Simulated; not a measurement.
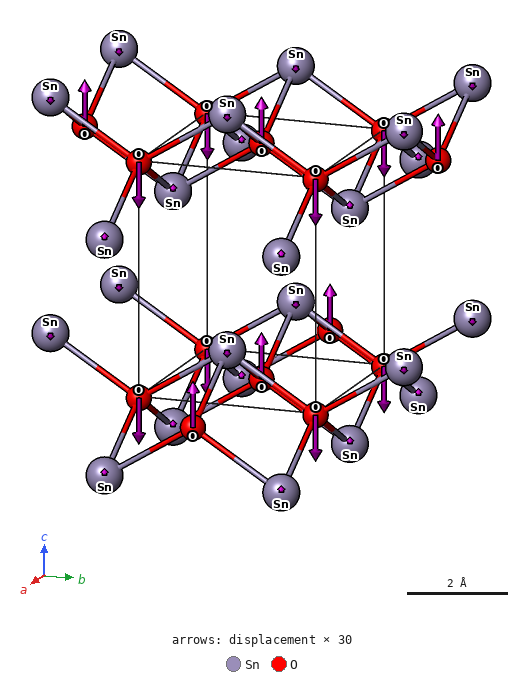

This is a relaxation of solid SnO (set up in Pmmn). The starting structure is drawn; purple arrows show the displacements (the part carried along by the change of the cell is left out), 30 times their true length.

A ball-and-stick model of the cell of the calculation, seen slightly off an axis.

Case: uniaxial strain along a of +4.0 %; b, c and atoms relaxed.

Computed with DFT r2SCAN, scalar-relativistic, plane waves, PAW. Set-up: plane-wave cutoff 500 eV; k-point mesh 10 × 10 × 8; occupations gaussian; smearing width 0.01 eV; no spin polarisation; cell relaxed at fixed a, angles; force threshold 0.008 eV/Å; at most 40 steps.

> Which element moves most?

Oxygen: up to 0.033 Å, against 0.005 Å for tin.

> What did the optimiser do to the structure, and how much energy did it gain?

Over 5 accepted moves (6 points after the start) the energy falls by 14.3 meV per cell of the calculation. The largest force component goes from 0.11 to 0.00015 eV/Å. Pressure: −2.07 GPa at the start and −0.31 GPa at the end. The SCF was repeated once at an unchanged geometry on a basis and grid sized afresh for the cell, which shifted the energy by 0.3 meV per cell of the calculation at most. The largest moves relative to the cell, 0.033 Å, are those of O atoms. Largest moves by element: O 0.033 Å, Sn 0.005 Å. The drawn cell changes as follows: a unchanged at 3.960 Å, b 3.770 → 3.674 Å (−2.5 %), c 4.887 → 4.952 Å (+1.3 %); the volume changes by −1.2 %. Among the contacts that change: O–Sn 2.217 → 2.200 Å, O–Sn 2.265 → 2.254 Å. Bond angles that change, for instance: Sn–O–Sn 116.5° → 113.3°, O–Sn–O 116.5° → 113.3°. The space group stays Pmmn (No. 59).

Limits of the set-up: without a dispersion correction the spacing of layers or molecules that only dispersion holds together is unreliable.

Time and hardware: the r2SCAN cell relaxation behind this (4 atoms in its input) took 5.2 min of wall time on one thread of Arm Neoverse V1, with a peak memory of 0.72 GiB. Launch command: `dft run input.yaml --threads 1 --pin off --max-ram 2560MiB --backend cpu --events-out ev --progress --plain --runs-dir out`. The host was shared, and the program was a development build.
